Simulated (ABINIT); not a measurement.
## SnTe: geometry relaxation (part 1 of 2)

SnTe (Pm-3m, 2 atoms in the cell), computed with Kohn-Sham DFT of a periodic cell, PBE, JTH PAW PBE v2.0, no spin polarisation (ABINIT 10.8.3).

The structure derives from a Materials Project entry.

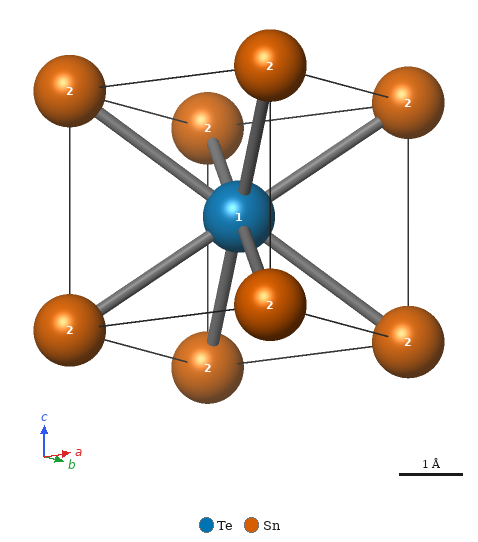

**Figure 1.** The structure as given in the input (ball-and-stick view of the cell of the calculation, seen at an oblique angle; atoms are numbered from 1 in the order of the input). Near neighbours in the crystal (not all of them lie inside the picture): Te has 8 Sn at 3.38 Å; Sn has 8 Te at 3.38 Å.

**Key numbers**

```tsv
quantity	value
outcome	converged
space group (tolerance 0.01 Å)	Pm-3m (221)
electrons treated	20
free energy	−2123.5595 eV
Fermi energy	−0.932 eV
gap on the k-point mesh	none (metallic)
pressure	0.00 GPa
final volume	58.79 Å³
largest force (length of the vector) at the end	under 0.001 eV/Å
final cell	a = 3.888 Å, b = 3.888 Å, c = 3.888 Å, α = 90.00°, β = 90.00°, γ = 90.00°
hardware	1 thread of Intel Xeon (Sapphire Rapids), 64 GiB of memory available, shared host
wall time	33 s
peak memory	0.12 GiB
```

**Input file**
```
# Pseudopotentials
pp_dirpath "./"
pseudos "Te.GGA_PBE-JTH.xml, Sn.GGA_PBE-JTH.xml"

# Structure
acell 3.9047 3.9047 3.9047 Angstrom
rprim
     1.0000000000     0.0000000000     0.0000000000
     0.0000000000     1.0000000000     0.0000000000
     0.0000000000     0.0000000000     1.0000000000
ntypat 2
znucl 52 50
natom 2
typat 1 2
chkprim 0
chksymtnons 0
tolsym 1.0e-6
xred
            1/2            1/2            1/2
            0.0            0.0            0.0

# Plane-wave basis
ecut 22.0
pawecutdg 44.0
pawxcdev 0
ecutsm 0.5

# k points
kptopt 1
ngkpt 5 5 5
nshiftk 1
shiftk 0.0 0.0 0.0

# Exchange and correlation
ixc 11

# Bands and occupations
nband 14
occopt 3
tsmear 0.00183747

# SCF cycle
nstep 80
tolvrs 1.0e-10

# Output
iomode 3
prteig 0
prtebands 0
prtwf 0
prtden 0

# Relaxation
ionmov 2
optcell 2
ntime 50
tolmxf 2.0e-5
dilatmx 1.08
```

Launched with:
```bash
abinit run.abi > log 2>&1
```

**Output**
```
.Version 10.8.3 of ABINIT
 Symmetries : space group Pm -3 m (#221); Bravais cP (primitive cubic)
================================================================================
 Values of the parameters that define the memory need of the present run
     intxc =       0    ionmov =       2      iscf =      17    lmnmax =      18
     lnmax =       6     mgfft =      36  mpssoang =       3    mqgrid =    3001
     natom =       2  nloc_mem =       2    nspden =       1   nspinor =       1
    nsppol =       1      nsym =      48    n1xccc =       1    ntypat =       2
    occopt =       3   xclevel =       2
       mpw =        2505          nfft =       46656          nkpt =          10
 PAW method is used; the additional fine FFT grid is defined by:
   mgfftf=        48    nfftf =    110592
================================================================================
================================================================================

--------------------------------------------------------------------------------
------------- Echo of variables that govern the present computation ------------
--------------------------------------------------------------------------------
 -outvars: echo values of preprocessed input variables --------
            acell      7.3788136038E+00  7.3788136038E+00  7.3788136038E+00 Bohr
              amu      1.27600000E+02  1.18710000E+02
          chkprim           0
      chksymtnons           0
          dilatmx      1.08000000E+00
             ecut      2.20000000E+01 Hartree
           ecutsm      5.00000000E-01 Hartree
           ionmov           2
              ixc          11
         kptrlatt        5    0    0      0    5    0      0    0    5
          kptrlen      3.68940680E+01
            natom           2
            nband          14
            ngfft          36      36      36
          ngfftdg          48      48      48
             nkpt          10
            nstep          80
             nsym          48
            ntime          50
           ntypat           2
           occopt           3
          optcell           2
        pawecutdg      4.40000000E+01 Hartree
         pawxcdev           0
           prtden           0
        prtebands           0
           prteig           0
            prtwf           0
          spgroup         221
           tolmxf      2.00000000E-05
           tolsym      1.00000000E-06
           tolvrs      1.00000000E-10
           tsmear      1.83747000E-03 Hartree
            typat      1  2
           useylm           1
           xangst      1.9523500000E+00  1.9523500000E+00  1.9523500000E+00
                       0.0000000000E+00  0.0000000000E+00  0.0000000000E+00
            xcart      3.6894068019E+00  3.6894068019E+00  3.6894068019E+00
                       0.0000000000E+00  0.0000000000E+00  0.0000000000E+00
             xred      5.0000000000E-01  5.0000000000E-01  5.0000000000E-01
                       0.0000000000E+00  0.0000000000E+00  0.0000000000E+00
            znucl       52.00000   50.00000

================================================================================

 chkinp: Checking input parameters for consistency.

================================================================================
== DATASET  1 ==================================================================

--- !DatasetInfo
iteration_state: {dtset: 1, }
dimensions: {natom: 2, nkpt: 10, mband: 14, nsppol: 1, nspinor: 1, nspden: 1, mpw: 2505, }
cutoff_energies: {ecut:  22.0, pawecutdg:  44.0, }
electrons: {nelect:   2.00000000E+01, charge:   0.00000000E+00, occopt:   3.00000000E+00, tsmear:   1.83747000E-03, }
meta: {optdriver: 0, ionmov: 2, optcell: 2, iscf: 17, paral_kgb: 0, }
...

 Exchange-correlation functional for the present dataset will be:
  GGA: Perdew-Burke-Ernzerhof functional - ixc=11
  J.P.Perdew, K.Burke, M.Ernzerhof, PRL 77, 3865 (1996)

 Real(R)+Recip(G) space primitive vectors, cartesian coordinates (Bohr,Bohr^-1):
 R(1)=  7.3788136  0.0000000  0.0000000  G(1)=  0.1355231  0.0000000  0.0000000
 R(2)=  0.0000000  7.3788136  0.0000000  G(2)=  0.0000000  0.1355231  0.0000000
 R(3)=  0.0000000  0.0000000  7.3788136  G(3)=  0.0000000  0.0000000  0.1355231
 Unit cell volume ucvol=  4.0175345E+02 bohr^3
 Angles (23,13,12)=  9.00000000E+01  9.00000000E+01  9.00000000E+01 degrees

 Coarse grid specifications (used for wave-functions):

 getcut: wavevector=  0.0000  0.0000  0.0000  ngfft=  36  36  36
         ecut(hartree)=     25.661   => boxcut(ratio)=   2.13952

 Fine grid specifications (used for densities):

 getcut: wavevector=  0.0000  0.0000  0.0000  ngfft=  48  48  48
         ecut(hartree)=     51.322   => boxcut(ratio)=   2.01716

--- Pseudopotential description ------------------------------------------------
- pspini: atom type   1  psp file is ./Te.GGA_PBE-JTH.xml
 Pseudopotential format is: paw10
 basis_size (lnmax)=  4 (lmn_size=  8), orbitals=   0   0   1   1
 Spheres core radius: rc_sph= 2.31107438
 Shapefunction is SIN type: shapef(r)=[sin(pi*r/rshp)/(pi*r/rshp)]**2
 Radius for shape functions =  2.10488624
 Compensation charge density is not taken into account in XC energy/potential

- pspini: atom type   2  psp file is ./Sn.GGA_PBE-JTH.xml
 Pseudopotential format is: paw10
 basis_size (lnmax)=  6 (lmn_size= 18), orbitals=   0   0   1   1   2   2
 Spheres core radius: rc_sph= 2.51086398
 Shapefunction is BESSEL type: shapef(r,l)=aa(1,l)*jl(q(1,l)*r)+aa(2,l)*jl(q(2,l)*r)
 Radius for shape functions =  1.40702157
 Compensation charge density is not taken into account in XC energy/potential

   2.71771569E+03                                ecore*ucvol(ha*bohr**3)
--------------------------------------------------------------------------------

================================================================================

=== [ionmov= 2] Broyden-Fletcher-Goldfarb-Shanno method (forces)
================================================================================

--- Iteration: ( 1/50) Internal Cycle: (1/1)
--------------------------------------------------------------------------------

---SELF-CONSISTENT-FIELD CONVERGENCE--------------------------------------------

--- !BeginCycle
iteration_state: {dtset: 1, itime: 1, icycle: 1, }
solver: {iscf: 17, nstep: 80, nline: 4, wfoptalg: 10, }
tolerances: {tolvrs: 1.00E-10, }
...

     iter   Etot(hartree)      deltaE(h)  residm     nres2
 ETOT  1  -77.966384681893    -7.797E+01 2.720E-01 7.988E-01
 ETOT  2  -78.039416703345    -7.303E-02 1.103E-02 1.065E-01
 ETOT  3  -78.039313364614     1.033E-04 3.188E-03 2.407E-02
 ETOT  4  -78.039320695378    -7.331E-06 1.958E-03 1.110E-03
 ETOT  5  -78.039323499001    -2.804E-06 2.547E-04 2.027E-05
 ETOT  6  -78.039323556194    -5.719E-08 1.541E-04 1.693E-06
 ETOT  7  -78.039323561143    -4.949E-09 1.092E-04 3.626E-08
 ETOT  8  -78.039323561241    -9.740E-11 3.202E-05 4.394E-09
 ETOT  9  -78.039323561240     5.684E-13 4.545E-05 1.804E-10
 ETOT 10  -78.039323561241    -7.532E-13 1.219E-05 6.893E-12

 At SCF step   10       nres2   =  6.89E-12 < tolvrs=  1.00E-10 =>converged.

 Cartesian components of stress tensor (hartree/bohr^3)
  sigma(1 1)=  1.94810413E-05  sigma(3 2)=  0.00000000E+00
  sigma(2 2)=  1.94810413E-05  sigma(3 1)=  0.00000000E+00
  sigma(3 3)=  1.94810413E-05  sigma(2 1)=  0.00000000E+00

--- !ResultsGS
iteration_state: {dtset: 1, itime: 1, icycle: 1, }
comment   : Summary of ground state results
lattice_vectors:
- [  7.3788136,   0.0000000,   0.0000000, ]
- [  0.0000000,   7.3788136,   0.0000000, ]
- [  0.0000000,   0.0000000,   7.3788136, ]
lattice_lengths: [   7.37881,    7.37881,    7.37881, ]
lattice_angles: [ 90.000,  90.000,  90.000, ] # degrees, (23, 13, 12)
lattice_volume:   4.0175345E+02
convergence: {deltae: -7.532E-13, res2:  6.893E-12, residm:  1.219E-05, diffor: null, }
etotal    :  -7.80393236E+01
entropy   :   0.00000000E+00
fermie    :  -3.66786678E-02
cartesian_stress_tensor: # hartree/bohr^3
- [  1.94810413E-05,   0.00000000E+00,   0.00000000E+00, ]
- [  0.00000000E+00,   1.94810413E-05,   0.00000000E+00, ]
- [  0.00000000E+00,   0.00000000E+00,   1.94810413E-05, ]
pressure_GPa:  -5.7315E-01
xred      :
- [  5.0000E-01,   5.0000E-01,   5.0000E-01, Te]
- [  0.0000E+00,   0.0000E+00,   0.0000E+00, Sn]
cartesian_forces: # hartree/bohr
- [ -0.00000000E+00,  -0.00000000E+00,  -0.00000000E+00, ]
- [ -0.00000000E+00,  -0.00000000E+00,  -0.00000000E+00, ]
force_length_stats: {min:   0.00000000E+00, max:   0.00000000E+00, mean:   0.00000000E+00, }
...

 Integrated electronic density in atomic spheres:
 ------------------------------------------------
 Atom  Sphere_radius  Integrated_density
    1        2.31107          3.08165208
    2        2.51086         11.73541646

---OUTPUT-----------------------------------------------------------------------

 Cartesian coordinates (xcart) [bohr]
  3.68940680191606E+00  3.68940680191606E+00  3.68940680191606E+00
  0.00000000000000E+00  0.00000000000000E+00  0.00000000000000E+00
 Reduced coordinates (xred)
  5.00000000000000E-01  5.00000000000000E-01  5.00000000000000E-01
  0.00000000000000E+00  0.00000000000000E+00  0.00000000000000E+00
 Cartesian forces (fcart) [Ha/bohr]; max,rms= 0.00000E+00 0.00000E+00 (free atoms)
 -0.00000000000000E+00 -0.00000000000000E+00 -0.00000000000000E+00
 -0.00000000000000E+00 -0.00000000000000E+00 -0.00000000000000E+00
 Gradient of E wrt nuclear positions in reduced coordinates (gred)
  0.00000000000000E+00  0.00000000000000E+00  0.00000000000000E+00
  0.00000000000000E+00  0.00000000000000E+00  0.00000000000000E+00
 Scale of Primitive Cell (acell) [bohr]
  7.37881360383212E+00  7.37881360383212E+00  7.37881360383212E+00
 Real space primitive translations (rprimd) [bohr]
  7.37881360383212E+00  0.00000000000000E+00  0.00000000000000E+00
  0.00000000000000E+00  7.37881360383212E+00  0.00000000000000E+00
  0.00000000000000E+00  0.00000000000000E+00  7.37881360383212E+00
 Unitary Cell Volume (ucvol) [Bohr^3]=  4.01753454094836E+02
 Angles (23,13,12)= [degrees]
  9.00000000000000E+01  9.00000000000000E+01  9.00000000000000E+01
 Lengths [Bohr]
  7.37881360383212E+00  7.37881360383212E+00  7.37881360383212E+00
 Stress tensor in cartesian coordinates (strten) [Ha/bohr^3]
  1.94810412501717E-05  0.00000000000000E+00  0.00000000000000E+00
  0.00000000000000E+00  1.94810412501613E-05  0.00000000000000E+00
  0.00000000000000E+00  0.00000000000000E+00  1.94810412501578E-05
 Total energy (etotal) [Ha]= -7.80393235612410E+01

--- Iteration: ( 2/50) Internal Cycle: (1/1)
--------------------------------------------------------------------------------

---SELF-CONSISTENT-FIELD CONVERGENCE--------------------------------------------

--- !BeginCycle
iteration_state: {dtset: 1, itime: 2, icycle: 1, }
solver: {iscf: 17, nstep: 80, nline: 4, wfoptalg: 10, }
tolerances: {tolvrs: 1.00E-10, }
...

     iter   Etot(hartree)      deltaE(h)  residm     nres2
 ETOT  1  -78.039432017084    -7.804E+01 5.449E-06 2.139E-02
 ETOT  2  -78.039334531903     9.749E-05 1.958E-06 1.095E-03
 ETOT  3  -78.039334898483    -3.666E-07 2.268E-06 3.691E-04
 ETOT  4  -78.039335133115    -2.346E-07 8.184E-07 1.569E-06
 ETOT  5  -78.039335136533    -3.418E-09 8.024E-07 2.461E-07
 ETOT  6  -78.039335137022    -4.887E-10 3.044E-07 6.635E-09
 ETOT  7  -78.039335137055    -3.273E-11 3.001E-07 9.178E-10
 ETOT  8  -78.039335137062    -7.134E-12 1.136E-07 4.483E-11

 At SCF step    8       nres2   =  4.48E-11 < tolvrs=  1.00E-10 =>converged.

 Cartesian components of stress tensor (hartree/bohr^3)
  sigma(1 1)=  1.68553996E-05  sigma(3 2)=  0.00000000E+00
  sigma(2 2)=  1.68553996E-05  sigma(3 1)=  0.00000000E+00
  sigma(3 3)=  1.68553996E-05  sigma(2 1)=  0.00000000E+00

--- !ResultsGS
iteration_state: {dtset: 1, itime: 2, icycle: 1, }
comment   : Summary of ground state results
lattice_vectors:
- [  7.3745012,   0.0000000,   0.0000000, ]
- [  0.0000000,   7.3745012,   0.0000000, ]
- [  0.0000000,   0.0000000,   7.3745012, ]
lattice_lengths: [   7.37450,    7.37450,    7.37450, ]
lattice_angles: [ 90.000,  90.000,  90.000, ] # degrees, (23, 13, 12)
lattice_volume:   4.0104947E+02
convergence: {deltae: -7.134E-12, res2:  4.483E-11, residm:  1.136E-07, diffor: null, }
etotal    :  -7.80393351E+01
entropy   :   0.00000000E+00
fermie    :  -3.63410546E-02
cartesian_stress_tensor: # hartree/bohr^3
- [  1.68553996E-05,   0.00000000E+00,   0.00000000E+00, ]
- [  0.00000000E+00,   1.68553996E-05,   0.00000000E+00, ]
- [  0.00000000E+00,   0.00000000E+00,   1.68553996E-05, ]
pressure_GPa:  -4.9590E-01
xred      :
- [  5.0000E-01,   5.0000E-01,   5.0000E-01, Te]
- [  0.0000E+00,   0.0000E+00,   0.0000E+00, Sn]
cartesian_forces: # hartree/bohr
- [ -0.00000000E+00,  -0.00000000E+00,  -0.00000000E+00, ]
- [ -0.00000000E+00,  -0.00000000E+00,  -0.00000000E+00, ]
force_length_stats: {min:   0.00000000E+00, max:   0.00000000E+00, mean:   0.00000000E+00, }
...

 Integrated electronic density in atomic spheres:
 ------------------------------------------------
 Atom  Sphere_radius  Integrated_density
    1        2.31107          3.07811526
    2        2.51086         11.73799565

---OUTPUT-----------------------------------------------------------------------
```
